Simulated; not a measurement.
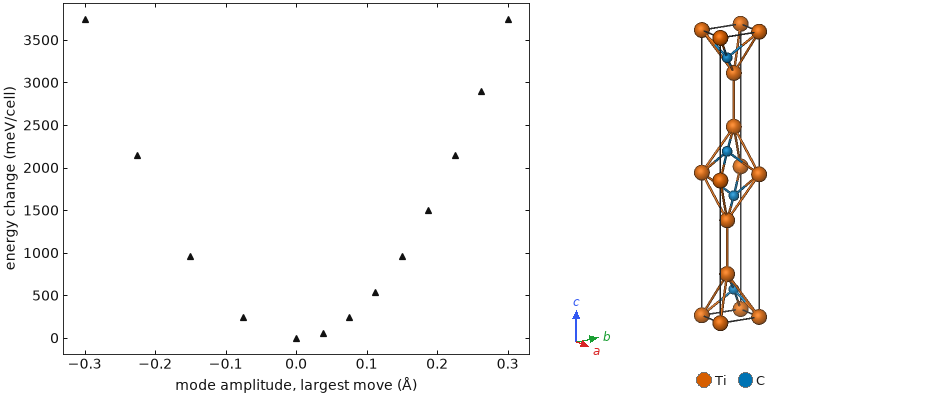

Caption: Energy change against mode amplitude for Ti₃C₂, space group P6_3/mmc (No. 194). The cell is drawn beside the plot.

The points at mode amplitude −0.225, −0.075, 0.15 and 0.3 follow from computed ones by symmetry.

The energy rises on both sides of the starting structure, which is therefore the lowest of these points. The energy change is 3747.4 meV/cell at mode amplitude −0.3000 Å and 3747.4 meV/cell at 0.3000 Å; the lowest computed point is at mode amplitude 0.0000 Å (0.0 meV/cell), in a single well. The harmonic force constant k (E = k x²/2 near the start) is 86.4 eV/Å². The phonon wavenumber is 672 cm⁻¹.

Computed with an electronic-structure code: a normal mode of the cell frozen into a crystal at growing amplitude, by plane-wave density functional theory with PAW datasets, free energies less that of the undisturbed cell; scalar-relativistic. Level: r2SCAN, no spin polarisation.

wave cutoff 500 eV; k mesh 12×12×4; occupations Gaussian; smearing width 0.15 eV; k shift (0, 0, 0) (mesh steps); start relaxed.

The given structure:
```yaml
crystal:
  lattice:
    - [3.06405, 0.00000, 0.00000]
    - [-1.53202, 2.65354, 0.00000]
    - [0.00000, 0.00000, 15.11852]
  atoms:
    - { symbol: Ti, position: [0.33333, 0.66667, 0.84420] }
    - { symbol: Ti, position: [0.66667, 0.33333, 0.34420] }
    - { symbol: Ti, position: [0.66667, 0.33333, 0.15580] }
    - { symbol: Ti, position: [0.33333, 0.66667, 0.65580] }
    - { symbol: Ti, position: [0.00000, 0.00000, 0.00000] }
    - { symbol: Ti, position: [0.00000, 0.00000, 0.50000] }
    - { symbol: C, position: [0.66667, 0.33333, 0.91416] }
    - { symbol: C, position: [0.33333, 0.66667, 0.41416] }
    - { symbol: C, position: [0.66667, 0.33333, 0.58584] }
    - { symbol: C, position: [0.33333, 0.66667, 0.08584] }
```

Displacement pattern for amplitude 1 (x, y, z for each atom, in the order of the cell):
| atom | x | y | z |
| --- | --- | --- | --- |
| Ti1 | 0.00 | 0.00 | 0.14 |
| Ti2 | 0.00 | 0.00 | −0.14 |
| Ti3 | 0.00 | 0.00 | −0.14 |
| Ti4 | 0.00 | 0.00 | 0.14 |
| Ti5 | 0.00 | 0.00 | 0.00 |
| Ti6 | 0.00 | 0.00 | 0.00 |
| C7 | 0.00 | 0.00 | −1.00 |
| C8 | 0.00 | 0.00 | 1.00 |
| C9 | 0.00 | 0.00 | −1.00 |
| C10 | 0.00 | 0.00 | 1.00 |

Cost: 9 of the runs behind this (r2SCAN single point; inputs of 10 atoms) needed 21 to 27 s of wall time each (median 23 s), on 2 threads of AMD EPYC 7R43 (Zen 3). Launch command: `dft run input.yaml --threads 2 --pin off --max-ram 5120MiB --backend cpu --events-out ev --progress --plain --runs-dir out`. The hosts were shared with other jobs. The program was a development build.
